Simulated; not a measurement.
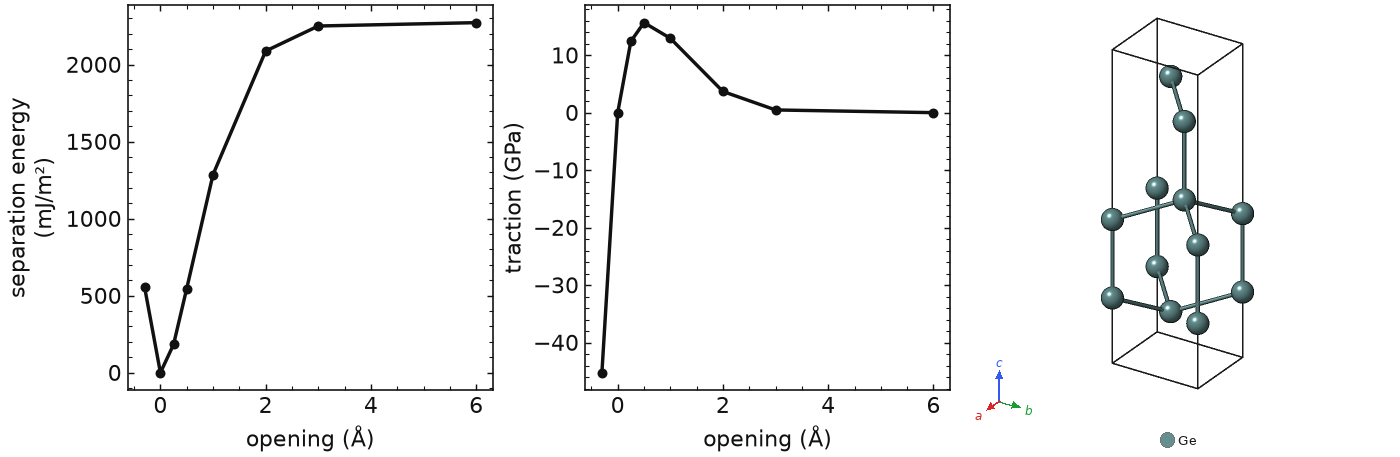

Separation energy and traction against opening for Ge, space group Fd-3m (No. 227). The cell is drawn beside the plot.

The energy levels off at about 2270 mJ/m², the work of separating the two rigid halves, or 1140 mJ/m² for each new face on average. The energy rises on both sides of the starting structure, which is therefore the lowest of these points. The separation energy is 554.0 mJ/m² at opening −0.30 Å and 2272.3 mJ/m² at 6.00 Å; the lowest computed point is at opening 0.00 Å (0.0 mJ/m²), in a single well. The traction goes from −45.24 GPa at opening −0.30 Å to 0.00 GPa at 6.00 Å, not monotonically, with a high of 15.66 GPa at 0.50 Å. The greatest sampled traction is 15.7 GPa.

Method: rigid opening of a crystal across a plane by lengthening cell vector c along the normal, one cut a cell, unrelaxed, by plane-wave density functional theory with PAW datasets, free energies less that of the undisturbed cell; scalar-relativistic. Level: PBEsol, no spin polarisation.

wave cutoff 420 eV; k mesh 17×17×6; occupations Gaussian; smearing width 0.15 eV; k shift (0, 0, 0) (mesh steps); start relaxed; height of the cut 0 (fraction of cell vector c).

Starting cell:
```xyz
6
Lattice="2.8379 -2.8379 0.0000 2.8379 0.0000 -2.8379 5.6758 5.6758 5.6758" Properties=species:S:1:pos:R:3 pbc="T T T"
Ge    6.8580    1.1823    1.1823
Ge    4.0201   -1.6556    1.1823
Ge    6.8580    4.0201    4.0201
Ge    8.2770    2.6012    2.6012
Ge    5.4391   -0.2367    2.6012
Ge    2.6012   -0.2367   -0.2367
```

Timing: 8 of the runs behind this (PBEsol single point; inputs of 6 atoms) needed 36 to 71 s of wall time each (median 43 s), on 2 threads of Arm Neoverse V2. Launch command: `dft run input.yaml --threads 2 --pin off --max-ram 5120MiB --backend cpu --events-out ev --progress --plain --runs-dir out`. The hosts were shared, so the times are rough. The program was a development build.
